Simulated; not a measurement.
Single-point calculation of TiCo2 (part 2 of 2)

The same run, continued: TiCo2 (6 atoms in the cell); DFT r2SCAN, scalar-relativistic, plane waves, PAW, spin-polarised; cutoff 500 eV, 10×10×10 k-mesh, Gaussian smearing of 0.1 eV, collinear spins. The structure derives from an entry of the Crystallography Open Database. It belongs to a series of runs on one base structure; here: large parallel starting moments.

Geometry of the input (Å; fractional positions):
```
0.0000  3.3520  3.3520
3.3520  0.0000  3.3520
3.3520  3.3520  0.0000
Ti 0.5000  0.5000  0.5000
Ti 0.7500  0.7500  0.7500
Co 0.1250  0.1250  0.1250
Co 0.6250  0.1250  0.1250
Co 0.1250  0.1250  0.6250
Co 0.1250  0.6250  0.1250
```

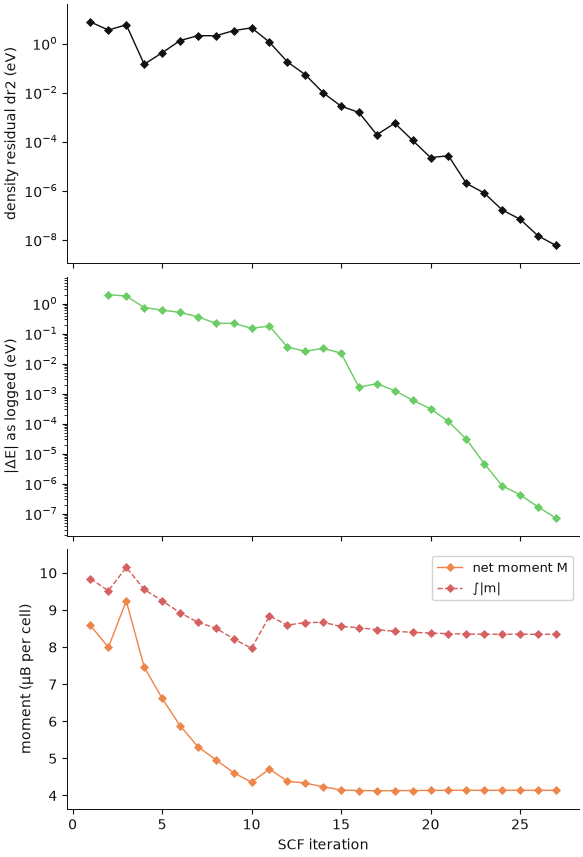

**Figure 1.** Convergence of the self-consistent field: density residual dr2, size of the energy change and magnetic moment against the SCF iteration. The residual falls unevenly and jumps up by a factor of two or more 3 times on the way down. The net moment goes from 8.6 to 4.1 μB per cell.

```
this state was not tested for a lower state beside it, because the mixer in use, unlike msr1, does not test its closes by its own steps (another_mixer; see scf.mixing.algorithm and scf.lower_state_search)
SCF converged after 27 iterations
Magnetization: 4.1376 μB (48.0688 up, 43.9312 down)
Absolute magnetization: 8.3460 μB (∫|ρ↑−ρ↓|, with the PAW one-centre terms)
Spin contamination: 1.2118 ħ² per cell (⟨S²⟩ above its minimum at these occupations)
Per-site moments (μB) at R_I (Å): [(-0.665146943128656, 1.1464742744061027), (-0.6651469431286555, 1.1464742744061027), (1.5543179445822788, 0.9777165463466391), (1.5543179445822781, 0.9777165463466391), (1.5543179445822788, 0.9777165463466391), (1.5543179445822801, 0.9777165463466391)]
Free energy (F): -25536.348233 eV
Harris-Foulkes:  -25536.348233 eV  (|F-HF|=2.29e-8)
Internal energy: -25536.327735 eV  (E = F + TS)
E sigma→0 (E₀):  -25536.337984 eV
Entropy (-TS):   -0.020497 eV (-3.416 meV/atom)
Fermi energy:    17.249730 eV
--- Per-component energies (eV) ---
  E_band       = -1452.064624
  E_kinetic    = 2367.433210
  E_local      = -14358.463204  (includes V_loc(G=0)·N_el)
  E_nonlocal   = 1827.350122
  E_hartree    = 6103.011324
  E_xc         = -820.306686
  E_vxc        = -1191.423124  (∫ρ·V_xc dr)
  E_paw        = -8202.777017  (= ΣΔE_a)
  E_vpaw       = -2380.731701  (= ΣTr[D̂ρ^β])
  E_aug_tail   = 0.000334  (compensation charges beyond the density's cutoff)
  E_vtau       = 77.745399  (kinetic-family band-sum trace: ∫τ·v_τ [+ j·A + Jᵃ·Aᵃ] dr)
  E_ewald      = -12450.888079
  E_core_change = -1.687739  (= ΣΔE_core)
  E_smearing   = -0.020497  (= −TS)
  E_closure    = -0.000000  (closes the sum)
  Σ components = -25536.348233   (vs F -25536.348233, Δ=0.00e0)
--- Forces (eV/Å), atoms counted from 1 ---
  atom   1  Ti     0.00000000     0.00000000     0.00000000
  atom   2  Ti    -0.00000000     0.00000000     0.00000000
  atom   3  Co     0.00000000    -0.00000000    -0.00000000
  atom   4  Co     0.00000000    -0.00000000     0.00000000
  atom   5  Co     0.00000000    -0.00000000     0.00000000
  atom   6  Co     0.00000000    -0.00000000     0.00000000
  max |Σ_I F_I| component: 2.31e-18 eV/Å
--- Stress (GPa, compression-positive) ---
       -1.322390      -0.000000       0.000000
        0.000000      -1.322390      -0.000000
       -0.000000       0.000000      -1.322390
  P = ⅓ Tr σ = -1.3224 GPa (-13.224 kbar)
--- Band table (eV; the first three rows and the last of 94) ---
  k-point 0 ↑: bands = ["-83.0243", "-82.9605", "-82.9605", "-82.9605", "-45.0331", "-44.8952", "-44.8952", "-44.8952", "-44.8534", "-44.8534", "-44.7034", "-44.7034", "-44.7034", "-44.5933", "-44.5933", "-44.5933", "-42.0171", "-41.9356", "-17.2485", "-17.2485", "-17.2485", "-17.0672", "-17.0672", "-17.0672", "8.5293", "11.4423", "12.0532", "12.0532", "12.0532", "12.8618", "12.8618", "12.8618", "13.1377", "13.1377", "14.7820", "14.7820", "14.8039", "14.8039", "14.8039", "15.1535", "15.1535", "15.1535", "15.9358", "15.9358", "16.4444", "16.4444", "16.4444", "16.5345", "16.5345", "16.5345", "18.1396", "18.1396", "18.1396", "18.2532", "19.9088", "19.9088", "22.9872", "22.9872", "22.9872", "25.0213", "25.0213", "25.0213", "25.5082", "26.5831", "26.5831", "26.8187"]
  k-point 1 ↑: bands = ["-83.0232", "-82.9617", "-82.9606", "-82.9606", "-45.0262", "-44.8932", "-44.8922", "-44.8922", "-44.8518", "-44.8518", "-44.7067", "-44.7067", "-44.7034", "-44.6025", "-44.5945", "-44.5945", "-42.0154", "-41.9371", "-17.2505", "-17.2505", "-17.2480", "-17.0683", "-17.0652", "-17.0652", "8.6445", "11.4912", "12.0625", "12.0874", "12.0874", "12.8318", "12.8900", "12.8900", "13.1608", "13.1608", "14.6893", "14.6893", "14.7847", "14.7847", "14.7999", "15.0386", "15.0897", "15.0897", "15.8727", "15.8727", "16.3278", "16.3278", "16.4039", "16.4443", "16.8724", "16.8724", "17.4618", "18.1063", "18.1063", "18.8930", "19.8907", "19.8907", "22.3694", "22.8837", "22.8837", "25.0904", "25.0904", "25.4075", "25.7784", "25.7784", "26.0665", "26.7602"]
  k-point 2 ↑: bands = ["-83.0199", "-82.9650", "-82.9606", "-82.9606", "-45.0080", "-44.8860", "-44.8852", "-44.8852", "-44.8458", "-44.8458", "-44.7168", "-44.7168", "-44.7034", "-44.6290", "-44.5977", "-44.5977", "-42.0107", "-41.9413", "-17.2555", "-17.2555", "-17.2474", "-17.0706", "-17.0600", "-17.0600", "8.9805", "11.6146", "12.0966", "12.1837", "12.1837", "12.7502", "12.9635", "12.9635", "13.2405", "13.2405", "14.4356", "14.4356", "14.7253", "14.7443", "14.7443", "14.7896", "14.9515", "14.9515", "15.6002", "15.6002", "15.8071", "16.4441", "16.6294", "16.6294", "17.0758", "17.2082", "17.2082", "18.0219", "18.0219", "19.4681", "19.8552", "19.8552", "21.3767", "22.5474", "22.5474", "24.8223", "24.8223", "25.7131", "25.7872", "25.7872", "26.7711", "27.7071"]
  k-point 46 ↓: bands = ["-80.5233", "-80.5233", "-80.4882", "-80.4882", "-42.7387", "-42.7387", "-42.4877", "-42.4877", "-42.3938", "-42.3938", "-42.3425", "-42.3425", "-42.3381", "-42.3381", "-42.2754", "-42.2754", "-42.2047", "-42.2047", "-18.0608", "-18.0608", "-17.9231", "-17.9231", "-17.7845", "-17.7845", "11.5441", "11.5441", "12.7269", "12.7269", "14.0587", "14.0587", "14.2558", "14.2558", "14.8181", "14.8181", "15.0834", "15.0834", "15.2470", "15.2470", "15.6265", "15.6265", "15.8245", "15.8245", "16.7030", "16.7030", "17.7810", "17.7810", "17.8458", "17.8458", "18.1075", "18.1075", "18.5079", "18.5079", "19.2374", "19.2374", "19.3097", "19.3097", "19.5461", "19.5461", "22.9902", "22.9902", "26.2649", "26.2649", "29.4168", "29.4168", "29.7185", "29.7185"]
--- Löwdin populations: 6 sites ---
  site symbol       q [e]    m [muB]
     0     Ti     11.8268    -0.8273
     1     Ti     11.8268    -0.8273
     2     Co     16.7684     1.5362
     3     Co     16.7684     1.5362
     4     Co     16.7684     1.5362
     5     Co     16.7684     1.5362
  spilling = 0.013833 (of n_electrons = 92.000000)
```

File populations.tsv:
```
# site	symbol	l	j	q_up	q_dn
# orbitals = lowdin
# n_electrons = 92.000000
# spilling = 0.013833
0	Ti	0_3S	-	0.971102	0.970705
0	Ti	0_4S	-	0.494593	0.489881
0	Ti	1_3P	-	2.996261	2.997264
0	Ti	2_3D	-	1.037795	1.869190
1	Ti	0_3S	-	0.971102	0.970705
1	Ti	0_4S	-	0.494593	0.489881
1	Ti	1_3P	-	2.996261	2.997264
1	Ti	2_3D	-	1.037795	1.869190
2	Co	0_3S	-	0.991503	0.992050
2	Co	0_4S	-	0.484265	0.496846
2	Co	1_3P	-	2.998447	2.998576
2	Co	2_3D	-	4.678110	3.128649
3	Co	0_3S	-	0.991503	0.992050
3	Co	0_4S	-	0.484265	0.496846
3	Co	1_3P	-	2.998447	2.998576
3	Co	2_3D	-	4.678110	3.128649
4	Co	0_3S	-	0.991503	0.992050
4	Co	0_4S	-	0.484265	0.496846
4	Co	1_3P	-	2.998447	2.998576
4	Co	2_3D	-	4.678110	3.128649
5	Co	0_3S	-	0.991503	0.992050
5	Co	0_4S	-	0.484265	0.496846
5	Co	1_3P	-	2.998447	2.998576
5	Co	2_3D	-	4.678110	3.128649
```

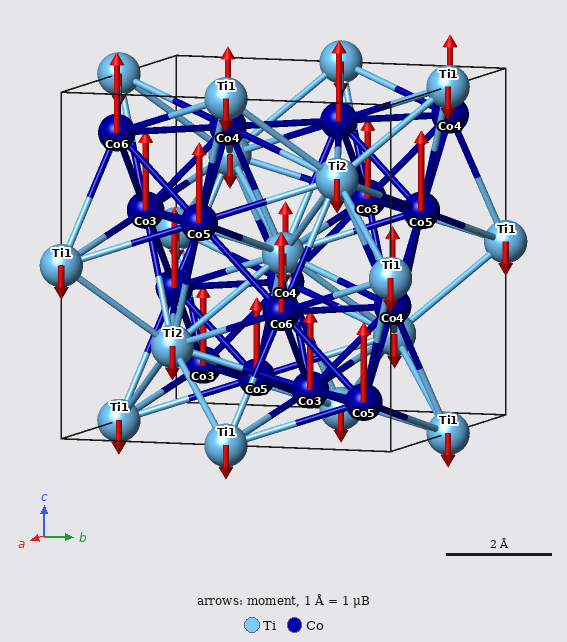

**Figure 2.** Magnetic moments of the sites as red arrows (ball-and-stick view of the cell 4 times as large as that of the calculation, set on its symmetry axes, seen slightly off an axis; atoms are numbered from 1 in the order of the input); small moments hardly show. The run is collinear, so the axis drawn is arbitrary. Site moments: all 4 Co atoms (1.55 μB); Ti1, Ti2 (−0.67 μB). They are counted near the atoms and needn't add up to the moment of the cell.

Results in brief:

- outcome: converged
- space group (tolerance 0.01 Å): Fd-3m (227)
- electrons treated: 92
- free energy: −25536.3482 eV
- Fermi energy: 17.250 eV
- gap on the k-point mesh: none (metallic)
- net moment of the cell: 4.14 μB
- integrated absolute moment: 8.35 μB
- pressure: −1.32 GPa
- largest force (length of the vector): under 0.001 eV/Å
- wall time: 4.4 min
- peak memory: 0.86 GiB

Notes:

The electronic state found may not be the lowest one. Warnings of the run: no lower state was ruled out.
